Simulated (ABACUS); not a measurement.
**Single-point calculation at one volume of an equation of state of ZrO$_{2}$ (part 3 of 3)**

ZrO$_{2}$ (12 atoms in the cell); Kohn-Sham DFT of a periodic cell, PBE, PseudoDojo NC SR 0.4.1 PBE standard, no spin polarisation (ABACUS 3.10.1); cutoff 1142.88 eV, 5×5×5 k-mesh, fermi-dirac of 0.05 eV. The structure derives from an entry of the Crystallography Open Database. It belongs to a series of runs on one base structure; here: volume scaled by 0.98.

Geometry of the input (Å; fractional positions):
```
5.1141  0.0000  0.0000
0.0000  5.1674  0.0000
-0.8421  0.0000  5.2199
Zr 0.2762  0.4603  0.7090
Zr 0.7238  0.9603  0.7910
Zr 0.7238  0.5397  0.2910
Zr 0.2762  0.0397  0.2090
O  0.0694  0.1685  0.8463
O  0.9306  0.6685  0.6537
O  0.9306  0.8315  0.1537
O  0.0694  0.3315  0.3463
O  0.4490  0.7441  0.9792
O  0.5510  0.2441  0.5208
O  0.5510  0.2559  0.0208
O  0.4490  0.7559  0.4792
```

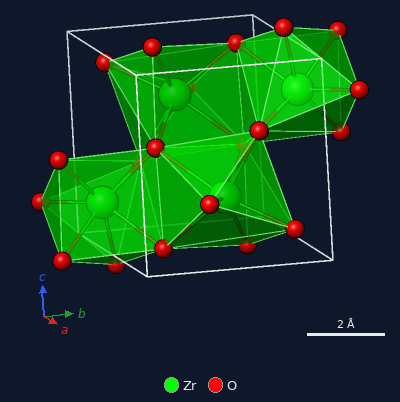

*The structure (polyhedral view of the cell of the calculation, seen slightly off an axis; polyhedra are completed across the faces of the cell).*

File STRU:
```
ATOMIC_SPECIES
Zr 91.2240 Zr.upf
O 15.9990 O.upf

LATTICE_CONSTANT
1.8897261246

LATTICE_VECTORS
5.1141439252 0.0000000000 0.0000000000
0.0000000000 5.1673841829 0.0000000000
-0.8420719561 0.0000000000 5.2198881698

ATOMIC_POSITIONS
Direct

Zr
0.0
4
0.2762000000 0.4603000000 0.7090000000 1 1 1
0.7238000000 0.9603000000 0.7910000000 1 1 1
0.7238000000 0.5397000000 0.2910000000 1 1 1
0.2762000000 0.0397000000 0.2090000000 1 1 1

O
0.0
8
0.0694000000 0.1685000000 0.8463000000 1 1 1
0.9306000000 0.6685000000 0.6537000000 1 1 1
0.9306000000 0.8315000000 0.1537000000 1 1 1
0.0694000000 0.3315000000 0.3463000000 1 1 1
0.4490000000 0.7441000000 0.9792000000 1 1 1
0.5510000000 0.2441000000 0.5208000000 1 1 1
0.5510000000 0.2559000000 0.0208000000 1 1 1
0.4490000000 0.7559000000 0.4792000000 1 1 1
```

File KPT:
```
K_POINTS
0
Gamma
5 5 5 0 0 0
```

Run as:
```bash
OMP_NUM_THREADS=1 mpirun -np 4 abacus > log
```

Key numbers:

| quantity | value |
| --- | --- |
| outcome | converged |
| space group (tolerance 0.01 Å) | P2₁/c (14) |
| electrons treated | 96 |
| free energy | −9133.5565 eV |
| Fermi energy | 12.518 eV |
| gap on the k-point mesh | 3.77 eV |
| pressure | 9.59 GPa |
| largest force (length of the vector) | 0.195 eV/Å |
| hardware | 4 threads of AMD EPYC (Zen 3), 16 GiB of memory available, shared host |

Remarks:

The cell is under a pressure of 9.6 GPa at this level, so it is not at its equilibrium volume.
